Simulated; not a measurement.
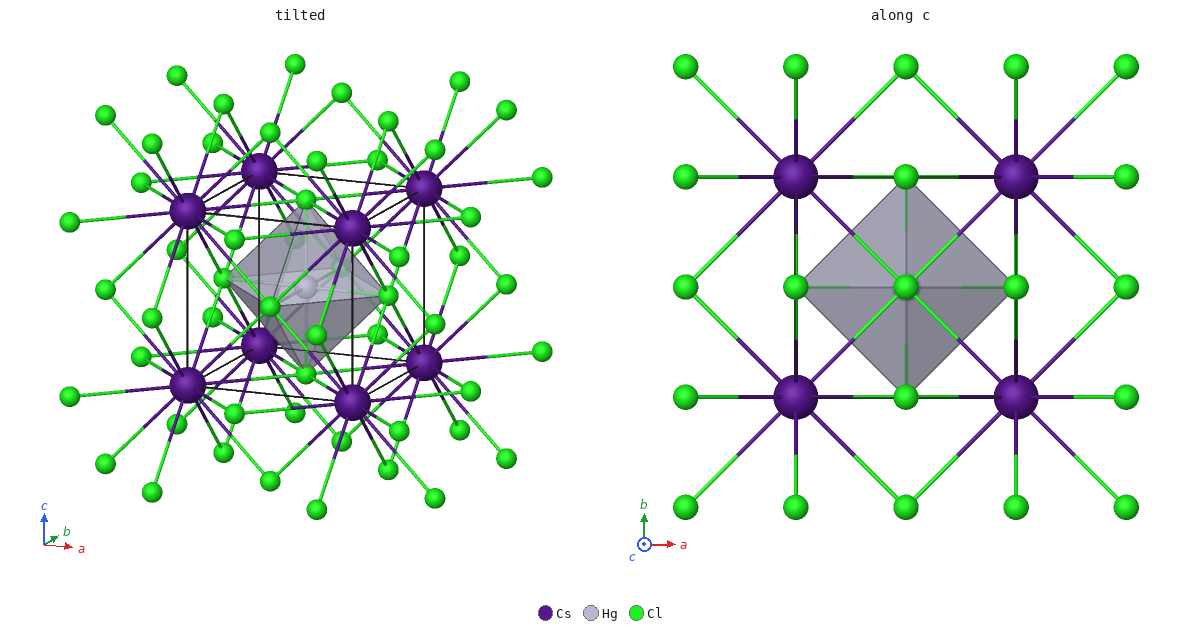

A polyhedral rendering, viewed slightly off an axis and along the c axis. One conventional unit cell is framed, with atoms on its boundary repeated. A few atoms beyond the faces are included.

The composition is CsHgCl3.

Which prototype does it follow?

Answer. Cubic perovskite.

What is the coordination of Hg?

Answer. Each Hg has six Cl in an octahedral arrangement.

How far does the bonding extend?

Answer. The bonds build a three-dimensional framework.

State the type of polyhedra and their mode of sharing.

Answer. The polyhedra are HgCl6 octahedra; they share corners.

The model was built from a structure as deposited in the Crystallography Open Database. Earlier steps of the study may have refined or changed the cell and positions. It went into a calculation with the program.

Timing: the PBE single point behind this (5 atoms in its input) needed 3 s of wall time on one thread (processor not recorded). The program was a development build.
